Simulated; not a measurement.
The structure in question:

```xyz
2
Lattice="3.2626 0.0000 0.0000 0.0000 3.2626 0.0000 0.0000 0.0000 3.2626" Properties=species:S:1:pos:R:3 pbc="T T T"
Cd    1.6313    1.6313    1.6313
Ag    0.0000    0.0000    0.0000
```

> What crystal do these data define?

It has the composition CdAg. Space group Pm-3m (No. 221), lattice primitive cubic. It belongs to the family called caesium chloride (CsCl, B2) type. There are 2 atoms in the cell: 1 Cd, 1 Ag. Cd bonds to eight Ag in a cubic arrangement at 2.83 Å. About every Ag there are eight Cd in a cubic arrangement at 2.83 Å. The bonds build a three-dimensional framework.

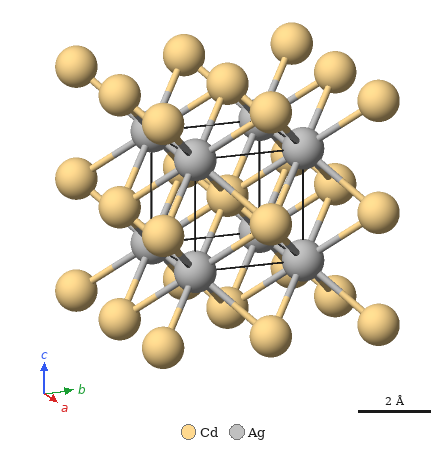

A ball-and-stick picture of a crystal structure, seen slightly off an axis. The edges of the conventional unit cell are marked. Bonds that leave the box are completed with the atoms at their other ends. Colours: cadmium orange, silver light grey.

Source of the structure: a structure as deposited in the Crystallography Open Database. The cell was then strained or its atoms displaced on purpose. It was run through an electronic-structure code as a DFT input.

At this level of theory the cell isn't at rest (compressed, at 11 GPa), so its distances can differ from those at equilibrium, the more so the softer the solid.

Timing: the run behind this (2 atoms in its input) needed 24 s of wall time on one thread (processor not recorded). The program was a development build.
